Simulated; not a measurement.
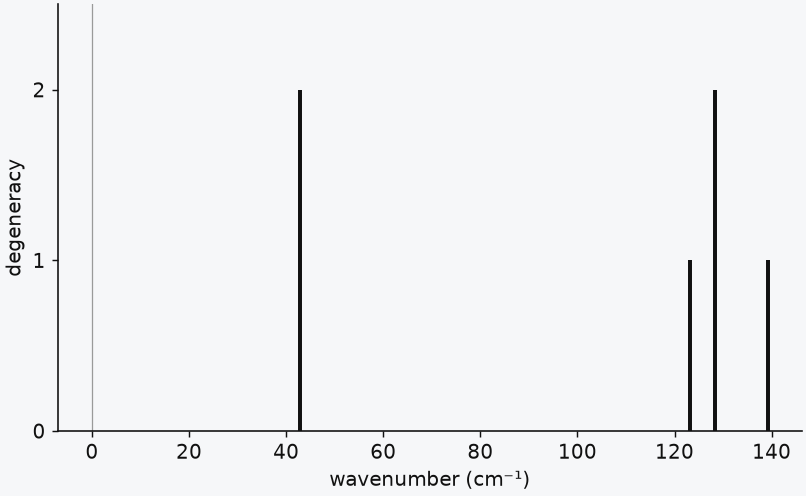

**Figure.** Zone-centre optical phonon frequencies (the three acoustic modes are left out) for Te₂Au, space group P-3m1 (No. 164).

No frequency is imaginary, so the structure is stable to these displacements (zone-boundary modes weren't tested here). The highest mode lies at 139.2 cm⁻¹. The optical modes lie at 42.9 (×2), 123.2, 128.4 (×2), 139.2 cm⁻¹.

Computed with an electronic-structure code: harmonic phonon frequencies at the zone centre with atoms at rest in the given cell, without the long-range term of polar modes, the three translations left out, imaginary frequencies are negative; plane waves with PAW datasets, Γ-centred k mesh. Level: PBEsol, no spin polarisation.

wave cutoff 420 eV; k mesh 12×12×8; occupations Fermi–Dirac; smearing width 0.15 eV; pressure 0 GPa; phonon method linear response.

The given structure:
```
Te Au
1.0
     4.15648    0.00000    0.00000
    -2.07824    3.59962    0.00000
     0.00000    0.00000    5.09212
Te Au
2 1
Direct
  0.66667 0.33333 0.28884
  0.33333 0.66667 0.71116
  0.00000 0.00000 0.00000
```

Caveats: metal sensitive to the k mesh.

The PBEsol phonon run behind this needed 6.9 min of wall time on one thread of Arm Neoverse V1, with a peak memory of 2.4 GiB. Launch command: `dft run input.yaml --threads 1 --pin off --max-ram 4096MiB --backend cpu --events-out ev --progress --plain --runs-dir out`. The host was shared with other jobs. The program was a development build.
